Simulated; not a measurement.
Input of the run:

```
crystal:
  lattice:
    - [7.57319595, 0.0, 0.0]
    - [0.0, 3.36153085, 0.0]
    - [0.0, 0.0, 8.04627066]
  atoms:
    - { symbol: O, position: [0.375, 0.75, 0.9446] }
    - { symbol: O, position: [0.875, 0.75, 0.9446] }
    - { symbol: O, position: [0.125, 0.25, 0.0554] }
    - { symbol: O, position: [0.625, 0.25, 0.0554] }
    - { symbol: Cl, position: [0.125, 0.25, 0.66804] }
    - { symbol: Cl, position: [0.625, 0.25, 0.66804] }
    - { symbol: Cl, position: [0.375, 0.75, 0.33196] }
    - { symbol: Cl, position: [0.875, 0.75, 0.33196] }
    - { symbol: Ti, position: [0.125, 0.75, 0.88068], spin: 1.0 }
    - { symbol: Ti, position: [0.625, 0.75, 0.88068], spin: 1.0 }
    - { symbol: Ti, position: [0.375, 0.25, 0.11932], spin: -1.0 }
    - { symbol: Ti, position: [0.875, 0.25, 0.11932], spin: -1.0 }
kpoints:
  mp_grid: { grid: [3, 6, 3], shift: [0, 0, 0] }
magnetization:
  spin_polarized: true
scf:
  occupations: { method: fermi_dirac }
  lower_state_search: "off"
  max_iter: 200
hamiltonian:
  pseudopotentials: { kind: paw }
  xc: pbe
basis:
  ecutwfc: 420
  fft_grid_basis: typed
output:
  forces: true
  stress: true
  eigenvalues: true
  bader: true
  populations: true
  elf: true
  write_potential: true
  volumetric_format: npy
  dos:
    e_range: [-12, 8]
    de: 0.05
    projected: { site_lists: { Cl: [Cl], O: [O], Ti: [Ti] } }
checkpoint:
  read: saved_state
```

What Bader charges does it give?

The Bader charges are Ti +1.90 e, Cl −0.63 e and O −1.27 e. Summed over the cell, Ti gives up most (7.6 e) and O takes most (5.1 e). The largest moments sit on Ti, up to 0.8 μB, 2 up and 2 down; the cell's net moment is 0.0 μB.

This magnetic state lies 3 meV an atom above the lowest one found. The atoms aren't at rest in this cell (largest force 0.4 eV/Å), so the relaxed material can differ.

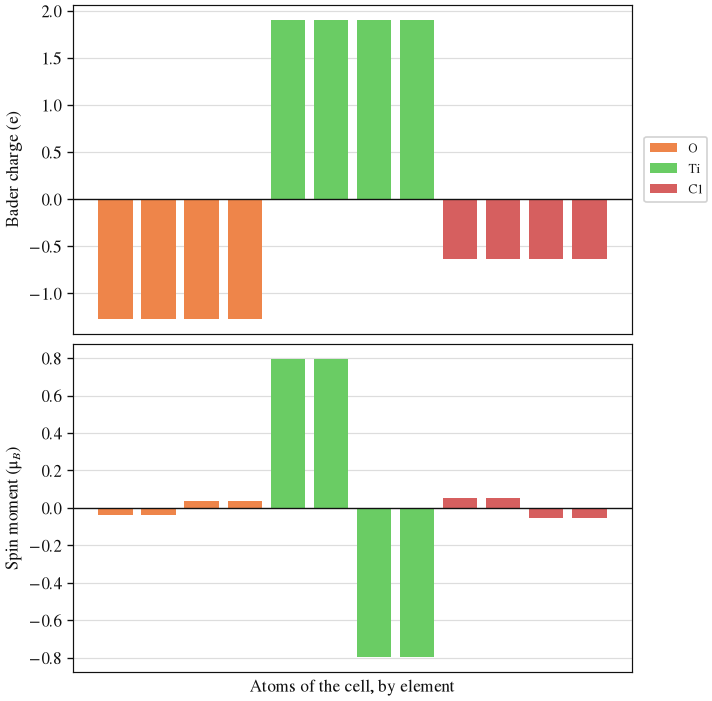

Bader charges of the atoms (positive: electrons lost), with their spin moments below.

Source: calculation with the program.

Time and hardware: the run behind this (12 atoms in its input) took 90 s of wall time on 2 threads (processor not recorded). The program was a development build.
